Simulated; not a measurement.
Run report: Al₂O₃, field-gradient calculation (part 1 of 2)

- system: Al₂O₃ (Ia-3, 40 atoms in the cell)
- method: DFT, PBE, plane waves, PAW, no spin polarisation

The structure derives from a Materials Project entry. Some settings of this run were made unusual or wrong on purpose.

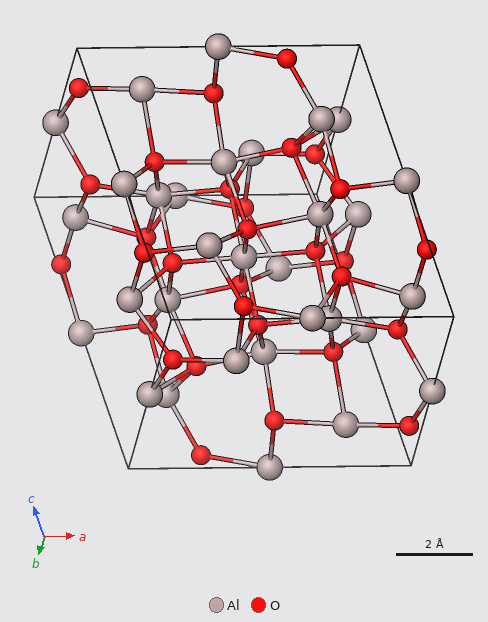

Fig. 1: The input geometry (ball-and-stick view of the cell of the calculation, seen at an oblique angle).

Input file:
```yaml
crystal:
  lattice:
    - [-4.43767099, 4.43767099, 4.43767099]
    - [4.43767099, -4.43767099, 4.43767099]
    - [4.43767099, 4.43767099, -4.43767099]
  atoms:
    - { symbol: Al, position: [0.5, 0.0, 0.0] }
    - { symbol: Al, position: [0.96216034, 0.25, 0.21216034] }
    - { symbol: Al, position: [0.78783966, 0.03783966, 0.75] }
    - { symbol: Al, position: [0.71216034, 0.46216034, 0.25] }
    - { symbol: Al, position: [0.75, 0.78783966, 0.03783966] }
    - { symbol: Al, position: [0.75, 0.28783966, 0.53783966] }
    - { symbol: Al, position: [0.46216034, 0.25, 0.71216034] }
    - { symbol: Al, position: [0.0, 0.5, 0.0] }
    - { symbol: Al, position: [0.5, 0.5, 0.5] }
    - { symbol: Al, position: [0.0, 0.0, 0.5] }
    - { symbol: Al, position: [0.53783966, 0.75, 0.28783966] }
    - { symbol: Al, position: [0.25, 0.71216034, 0.46216034] }
    - { symbol: Al, position: [0.25, 0.21216034, 0.96216034] }
    - { symbol: Al, position: [0.28783966, 0.53783966, 0.75] }
    - { symbol: Al, position: [0.21216034, 0.96216034, 0.25] }
    - { symbol: Al, position: [0.03783966, 0.75, 0.78783966] }
    - { symbol: O, position: [0.77066706, 0.04587283, 0.4971185] }
    - { symbol: O, position: [0.72933294, 0.22645144, 0.27520577] }
    - { symbol: O, position: [0.27354856, 0.0028815, 0.04875433] }
    - { symbol: O, position: [0.95412717, 0.5028815, 0.22933294] }
    - { symbol: O, position: [0.45412717, 0.22479423, 0.45124567] }
    - { symbol: O, position: [0.77354856, 0.72479423, 0.27066706] }
    - { symbol: O, position: [0.04875433, 0.27354856, 0.0028815] }
    - { symbol: O, position: [0.45124567, 0.45412717, 0.22479423] }
    - { symbol: O, position: [0.72479423, 0.27066706, 0.77354856] }
    - { symbol: O, position: [0.77520577, 0.54875433, 0.54587283] }
    - { symbol: O, position: [0.0028815, 0.04875433, 0.27354856] }
    - { symbol: O, position: [0.4971185, 0.77066706, 0.04587283] }
    - { symbol: O, position: [0.9971185, 0.95124567, 0.72645144] }
    - { symbol: O, position: [0.22479423, 0.45124567, 0.45412717] }
    - { symbol: O, position: [0.27520577, 0.72933294, 0.22645144] }
    - { symbol: O, position: [0.5028815, 0.22933294, 0.95412717] }
    - { symbol: O, position: [0.54875433, 0.54587283, 0.77520577] }
    - { symbol: O, position: [0.95124567, 0.72645144, 0.9971185] }
    - { symbol: O, position: [0.54587283, 0.77520577, 0.54875433] }
    - { symbol: O, position: [0.22645144, 0.27520577, 0.72933294] }
    - { symbol: O, position: [0.04587283, 0.4971185, 0.77066706] }
    - { symbol: O, position: [0.72645144, 0.9971185, 0.95124567] }
    - { symbol: O, position: [0.22933294, 0.95412717, 0.5028815] }
    - { symbol: O, position: [0.27066706, 0.77354856, 0.72479423] }
kpoints:
  mp_grid: { grid: [4, 4, 4] }
scf:
  occupations: { method: gaussian, width: 1.0 }
  max_iter: 60
hamiltonian:
  xc: pbe
  pseudopotentials: { kind: paw }
output:
  forces: true
  stress: true
  populations: true
  efg:
    quadrupole_moments_barn: { Al: 0.1466, O: -0.02558 }
    contact_densities: true
```

Run on 1 thread of Arm Neoverse V1, 24 GiB of memory available, shared host.

Launched with:
```bash
dft run input.yaml --threads 1 --pin off --max-ram 2560MiB --backend cpu --events-out ev --progress --plain --runs-dir out
```

Output:
```
band count auto-derived: 146 (N_el = 192.0; filled up to band 96; 136 by the electrons, moments and atoms)
Engine: dft, aarch64-unknown-linux-gnu
Pseudopotentials: kind: paw
Pseudopotential: Al, paw, valence charge 3, recommended cutoff 420 eV (normal), Al.paw
Pseudopotential: O, paw, valence charge 6, recommended cutoff 420 eV (normal), O.paw
Functional definition: PBE
  parameter kappa = 0.804
  parameter beta = 0.06672455060314922
  exchange = pbe_x(kappa = kappa, mu = beta*pi^2/3)
  correlation = pbe_c(beta = beta)
Crystal: 40 atoms, lattice volume = 349.563 Å³
Basis set: ecut = 420 eV, 6819 PW (Γ), exchange–correlation on 108×108×108 points (8 copies of the dense FFT grid, shifted against one another)
Bands: 146, of which v1, the nominal top of the filled ones, is band 96 counted from 1 (95 counted from 0)
Symmetry: 24 space group operations
Space group: Ia-3 (ITA 206), of the structure as read, at distance tolerance 7.0e-5 Å
k-points: 8 of 64
Non-local potential: Al, projectors of the file, l = 0: 2, l = 1: 2, l = 2: 1
Non-local potential: O, projectors of the file, l = 0: 2, l = 1: 2, l = 2: 1
PAW form: soft (Blöchl's): semilocal exchange-correlation on the pseudo side does not see the compensation charge
PAW one-centre angular grid: Al, 110 points (default); XC on 64 Gauss nodes
PAW one-centre angular grid: O, 110 points (default); XC on 64 Gauss nodes
Initial density: superposition of atomic densities (neutral atoms: chi_scale 0, normalization atom), corrected by the library's trained network
Initial wavefunctions: pseudopotential atomic-orbital guess
Functional: x = pbe(κ = 0.804, μ = 0.2195149727645171), c = pbe(β = 0.06672455060314922)
SCF iter   1: F=—  HF=-22276.952201 eV  |F-HF|=—  |Δ(HF+E_count)|=         —  Δρ=2.16e-3  dr2=6.30e-3  ethr=1.77e-3  ⟨swp⟩=8.5  Hψ=5808  notcnv=0
preconditioner: auto → Resta (q_TF=auto, 2.469 Å⁻¹)  ε∞=3.4  [insulator: Δε(μ)=5.568 eV  Ē_g=17.773 eV  σ=1.000 eV  W_gap=1.00  n_scr=86 (ndim 8)  ℏωp=27.5 eV  f_vac=0.000  D(μ)=0.00/eV (n_scr^D=0)  ε∞_Penn≈3.4]
SCF iter   2: F=—  HF=-22276.958575 eV  |F-HF|=—  |Δ(HF+E_count)|=   6.37e-3  Δρ=1.19e-3  dr2=2.03e-3  ethr=3.28e-6  ⟨swp⟩=2.0  Hψ=2112  notcnv=0
SCF iter   3: F=—  HF=-22276.961049 eV  |F-HF|=—  |Δ(HF+E_count)|=   2.47e-3  Δρ=1.54e-4  dr2=6.17e-5  ethr=1.06e-6  ⟨swp⟩=2.8  Hψ=1873  notcnv=0
SCF iter   4: F=—  HF=-22276.960790 eV  |F-HF|=—  |Δ(HF+E_count)|=   2.59e-4  Δρ=6.70e-5  dr2=1.09e-5  ethr=3.21e-8  ⟨swp⟩=2.1  Hψ=1415  notcnv=0
SCF iter   5: F=—  HF=-22276.960795 eV  |F-HF|=—  |Δ(HF+E_count)|=   4.96e-6  Δρ=3.48e-5  dr2=2.72e-6  ethr=5.70e-9  ⟨swp⟩=2.0  Hψ=1570  notcnv=0
SCF iter   6: F=-22276.960795 eV  HF=-22276.960795 eV  |F-HF|=1.19e-7  |Δ(HF+E_count)|=   3.55e-7  Δρ=5.51e-6  dr2=8.11e-8  ethr=5.21e-11  ⟨swp⟩=11.5  Hψ=7363  notcnv=0
SCF 1 converged in 6 iterations: F = -22276.960795 eV  dr2 = 8.11e-8
  greatest PAW one-centre occupation: 0.861 electrons in one spin orbital (limit 2), on the O atom at site 38 (counted from 0), in its partial waves of l = 0
SCF converged after 6 iterations
Free energy (F): -22276.960795 eV
Harris-Foulkes:  -22276.960795 eV  (|F-HF|=1.19e-7)
Internal energy: -22276.960667 eV  (E = F + TS)
E sigma→0 (E₀):  -22276.960731 eV
Entropy (-TS):   -0.000127 eV (-0.003 meV/atom)
Fermi energy:    10.663686 eV
--- Per-component energies (eV) ---
  E_band       = 224.582069
  E_kinetic    = 4742.288244
  E_local      = -8243.278186  (includes V_loc(G=0)·N_el)
  E_nonlocal   = 1297.613161
  E_hartree    = 3076.705646
  E_xc         = -2456.179473
  E_vxc        = -2790.704704  (∫ρ·V_xc dr)
  E_paw        = -11287.936390  (= ΣΔE_a)
  E_vpaw       = -934.799643  (= ΣTr[D̂ρ^β])
  E_aug_tail   = 0.060319  (compensation charges beyond the density's cutoff)
  E_ewald      = -9406.233987
  E_smearing   = -0.000127  (= −TS)
  E_closure    = 0.000000  (closes the sum)
  Σ components = -22276.960795   (vs F -22276.960795, Δ=0.00e0)
--- Forces (eV/Å), atoms counted from 1 ---
  atom   1  Al     0.00000000     0.00000000    -0.00000000
  atom   2  Al    -0.00000000    -0.00895609    -0.00000000
  atom   3  Al     0.00000000    -0.00000000     0.00895609
  atom   4  Al     0.00000000    -0.00000000    -0.00895609
  atom   5  Al     0.00895609     0.00000000    -0.00000000
  atom   6  Al     0.00895609     0.00000000     0.00000000
  atom   7  Al    -0.00000000    -0.00895609     0.00000000
  atom   8  Al     0.00000000     0.00000000     0.00000000
  atom   9  Al     0.00000000     0.00000000    -0.00000000
  atom  10  Al     0.00000000     0.00000000    -0.00000000
  atom  11  Al     0.00000000     0.00895609    -0.00000000
  atom  12  Al    -0.00895609    -0.00000000    -0.00000000
  atom  13  Al    -0.00895609     0.00000000     0.00000000
  atom  14  Al     0.00000000     0.00000000     0.00895609
  atom  15  Al     0.00000000    -0.00000000    -0.00895609
  atom  16  Al     0.00000000     0.00895609     0.00000000
  atom  17  O     -0.03169678    -0.08926907     0.05033080
  atom  18  O     -0.03169678     0.08926907    -0.05033080
  atom  19  O      0.08926907     0.05033080     0.03169678
  atom  20  O      0.08926907    -0.05033080     0.03169678
  atom  21  O     -0.08926907    -0.05033080     0.03169678
  atom  22  O     -0.08926907     0.05033080     0.03169678
  atom  23  O      0.03169678     0.08926907     0.05033080
  atom  24  O      0.03169678    -0.08926907    -0.05033080
  atom  25  O      0.05033080     0.03169678    -0.08926907
  atom  26  O      0.05033080    -0.03169678     0.08926907
  atom  27  O      0.05033080     0.03169678     0.08926907
  atom  28  O      0.05033080    -0.03169678    -0.08926907
  atom  29  O     -0.05033080    -0.03169678    -0.08926907
  atom  30  O     -0.05033080     0.03169678    -0.08926907
  atom  31  O     -0.05033080    -0.03169678     0.08926907
  atom  32  O     -0.05033080     0.03169678     0.08926907
  atom  33  O     -0.03169678     0.08926907     0.05033080
  atom  34  O     -0.03169678    -0.08926907    -0.05033080
  atom  35  O      0.08926907     0.05033080    -0.03169678
  atom  36  O      0.08926907    -0.05033080    -0.03169678
  atom  37  O     -0.08926907     0.05033080    -0.03169678
  atom  38  O     -0.08926907    -0.05033080    -0.03169678
  atom  39  O      0.03169678     0.08926907    -0.05033080
  atom  40  O      0.03169678    -0.08926907     0.05033080
  max |Σ_I F_I| component: 4.16e-17 eV/Å
--- Stress (GPa, compression-positive) ---
        8.189401      -0.000000       0.000000
       -0.000000       8.189401       0.000000
        0.000000      -0.000000       8.189401
  P = ⅓ Tr σ = 8.1894 GPa (81.894 kbar)
--- PAW observables at the nuclei: V_zz in 10²¹ V/m², potentials from the cell's mean, atoms counted from 1 ---
  atom   1  Al V_zz =    +0.942390   η = 0.0000   by run symmetry: allowed   C_q = +3.3406 MHz
            electrostatic potential = -1231.295271 V   contact ρ = 10078.288238 e/Å³
  atom   2  Al V_zz =    +2.243505   η = 0.4778   by run symmetry: allowed   C_q = +7.9527 MHz
            electrostatic potential = -1231.191784 V   contact ρ = 10078.497654 e/Å³
  atom   3  Al V_zz =    +2.243505   η = 0.4778   by run symmetry: allowed   C_q = +7.9527 MHz
            electrostatic potential = -1231.191784 V   contact ρ = 10078.497654 e/Å³
  atom   4  Al V_zz =    +2.243505   η = 0.4778   by run symmetry: allowed   C_q = +7.9527 MHz
            electrostatic potential = -1231.191784 V   contact ρ = 10078.497654 e/Å³
  atom   5  Al V_zz =    +2.243505   η = 0.4778   by run symmetry: allowed   C_q = +7.9527 MHz
            electrostatic potential = -1231.191784 V   contact ρ = 10078.497654 e/Å³
  atom   6  Al V_zz =    +2.243505   η = 0.4778   by run symmetry: allowed   C_q = +7.9527 MHz
            electrostatic potential = -1231.191784 V   contact ρ = 10078.497654 e/Å³
  atom   7  Al V_zz =    +2.243505   η = 0.4778   by run symmetry: allowed   C_q = +7.9527 MHz
            electrostatic potential = -1231.191784 V   contact ρ = 10078.497654 e/Å³
  atom   8  Al V_zz =    +0.942390   η = 0.0000   by run symmetry: allowed   C_q = +3.3406 MHz
            electrostatic potential = -1231.295271 V   contact ρ = 10078.288238 e/Å³
  atom   9  Al V_zz =    +0.942390   η = 0.0000   by run symmetry: allowed   C_q = +3.3406 MHz
            electrostatic potential = -1231.295271 V   contact ρ = 10078.288238 e/Å³
  atom  10  Al V_zz =    +0.942390   η = 0.0000   by run symmetry: allowed   C_q = +3.3406 MHz
            electrostatic potential = -1231.295271 V   contact ρ = 10078.288238 e/Å³
  atom  11  Al V_zz =    +2.243505   η = 0.4778   by run symmetry: allowed   C_q = +7.9527 MHz
            electrostatic potential = -1231.191784 V   contact ρ = 10078.497654 e/Å³
  atom  12  Al V_zz =    +2.243505   η = 0.4778   by run symmetry: allowed   C_q = +7.9527 MHz
            electrostatic potential = -1231.191784 V   contact ρ = 10078.497654 e/Å³
  atom  13  Al V_zz =    +2.243505   η = 0.4778   by run symmetry: allowed   C_q = +7.9527 MHz
            electrostatic potential = -1231.191784 V   contact ρ = 10078.497654 e/Å³
  atom  14  Al V_zz =    +2.243505   η = 0.4778   by run symmetry: allowed   C_q = +7.9527 MHz
            electrostatic potential = -1231.191784 V   contact ρ = 10078.497654 e/Å³
  atom  15  Al V_zz =    +2.243505   η = 0.4778   by run symmetry: allowed   C_q = +7.9527 MHz
            electrostatic potential = -1231.191784 V   contact ρ = 10078.497654 e/Å³
  atom  16  Al V_zz =    +2.243505   η = 0.4778   by run symmetry: allowed   C_q = +7.9527 MHz
            electrostatic potential = -1231.191784 V   contact ρ = 10078.497654 e/Å³
  atom  17  O  V_zz =    -2.401688   η = 0.3699   by run symmetry: allowed   C_q = +1.4855 MHz
            electrostatic potential = -625.286309 V   contact ρ = 2154.693645 e/Å³
  atom  18  O  V_zz =    -2.401688   η = 0.3699   by run symmetry: allowed   C_q = +1.4855 MHz
            electrostatic potential = -625.286309 V   contact ρ = 2154.693645 e/Å³
  atom  19  O  V_zz =    -2.401688   η = 0.3699   by run symmetry: allowed   C_q = +1.4855 MHz
            electrostatic potential = -625.286309 V   contact ρ = 2154.693645 e/Å³
  atom  20  O  V_zz =    -2.401688   η = 0.3699   by run symmetry: allowed   C_q = +1.4855 MHz
            electrostatic potential = -625.286309 V   contact ρ = 2154.693645 e/Å³
  atom  21  O  V_zz =    -2.401688   η = 0.3699   by run symmetry: allowed   C_q = +1.4855 MHz
            electrostatic potential = -625.286309 V   contact ρ = 2154.693645 e/Å³
  atom  22  O  V_zz =    -2.401688   η = 0.3699   by run symmetry: allowed   C_q = +1.4855 MHz
            electrostatic potential = -625.286309 V   contact ρ = 2154.693645 e/Å³
  atom  23  O  V_zz =    -2.401688   η = 0.3699   by run symmetry: allowed   C_q = +1.4855 MHz
            electrostatic potential = -625.286309 V   contact ρ = 2154.693645 e/Å³
  atom  24  O  V_zz =    -2.401688   η = 0.3699   by run symmetry: allowed   C_q = +1.4855 MHz
            electrostatic potential = -625.286309 V   contact ρ = 2154.693645 e/Å³
  atom  25  O  V_zz =    -2.401688   η = 0.3699   by run symmetry: allowed   C_q = +1.4855 MHz
            electrostatic potential = -625.286309 V   contact ρ = 2154.693645 e/Å³
  atom  26  O  V_zz =    -2.401688   η = 0.3699   by run symmetry: allowed   C_q = +1.4855 MHz
            electrostatic potential = -625.286309 V   contact ρ = 2154.693645 e/Å³
  atom  27  O  V_zz =    -2.401688   η = 0.3699   by run symmetry: allowed   C_q = +1.4855 MHz
            electrostatic potential = -625.286309 V   contact ρ = 2154.693645 e/Å³
  atom  28  O  V_zz =    -2.401688   η = 0.3699   by run symmetry: allowed   C_q = +1.4855 MHz
            electrostatic potential = -625.286309 V   contact ρ = 2154.693645 e/Å³
  atom  29  O  V_zz =    -2.401688   η = 0.3699   by run symmetry: allowed   C_q = +1.4855 MHz
```

Time and hardware: the run behind this (40 atoms in its input) took 56 s on one thread of Arm Neoverse V1. The machine was shared, so the time is rough. The program was a development build.
